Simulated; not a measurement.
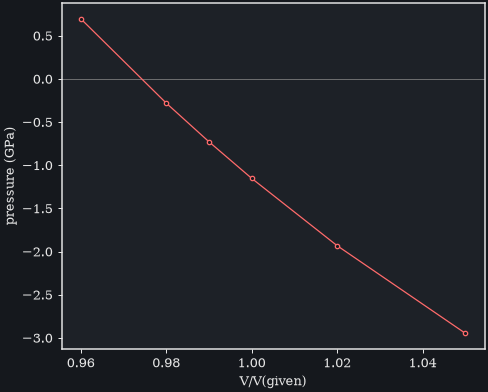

The picture above shows the pressure against V/V(given).

Calculation: periodic Kohn-Sham DFT of a crystal at fixed atoms, scaled to the stated factor times the given cell; pressure positive in compression, energy less spherical unpolarised free atoms. Level: PBEsol.

For which of these solids was it computed?
A. Ir, Fm-3m (No. 225), 14.1 Å³/atom
B. BaTiO₃, P4mm (No. 99), 12.9 Å³/atom
C. BaS, Fm-3m (No. 225), 32.6 Å³/atom

C, BaS: pressure from −2.946 GPa to 0.698 GPa. The others give: Ir, pressure from −21.5 GPa to 24.2 GPa; BaTiO₃, pressure from −9.4 GPa to 7.9 GPa.

For BaS, limits of the calculation: no spin-orbit coupling on heavy atoms.

For BaTiO₃, limits of the calculation: field gradient without spin-orbit coupling on heavy atoms; no spin-orbit coupling on heavy atoms; the atomic fractions, and in a volume scan the shape, are frozen while scaling, which makes layered, chain and framework solids too stiff.

For Ir, limits of the calculation: PAW files made with PBE; no spin-orbit coupling on heavy atoms.

Time and hardware: 19 timed runs behind this took 2.3 to 48 s of wall time each (median 5 s), on 1 to 2 threads of various Arm Neoverse and Intel Xeon processors. The hosts were shared with other jobs. The program was a development build.
